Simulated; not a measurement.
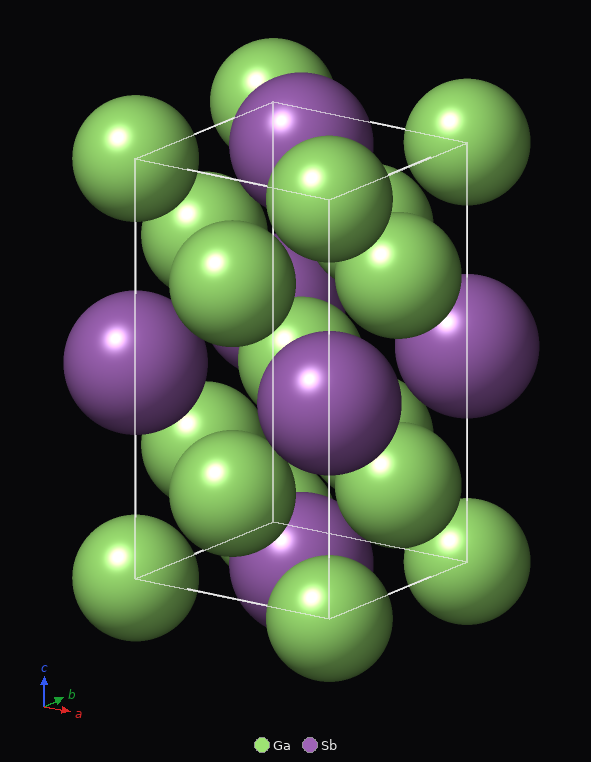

Figure: space-filling view from a general direction. The lines enclose the conventional unit cell; boundary atoms appear with their images.

Ga3Sb, space group I4mm (No. 107), a = 4.57 Å, b = 4.57 Å, c = 8.44 Å, α = 90.00°, β = 90.00°, γ = 90.00°.

The numbers come from DFT PBE, scalar-relativistic, plane waves, PAW, using E_cut = 420 eV, k-points about 0.14 Å⁻¹ apart, Gaussian smearing of 0.15 eV, no spin polarisation.

**Is the electronic structure metallic or gapped?**

No gap: in this calculation bands cross the Fermi level.

**Which way would the volume go on relaxing?**

The computed pressure is 0.1 GPa, close to zero.

It goes back to a structure listed in the Materials Project. The cell was then strained or its atoms displaced on purpose. A calculation with the program used it as input.

Timing: the PBE single point behind this (4 atoms in its input) took 21 s on one thread of AMD EPYC 9R45 (Zen 5), with a peak memory of 0.77 GiB. The host was shared with other jobs. The program was a development build.
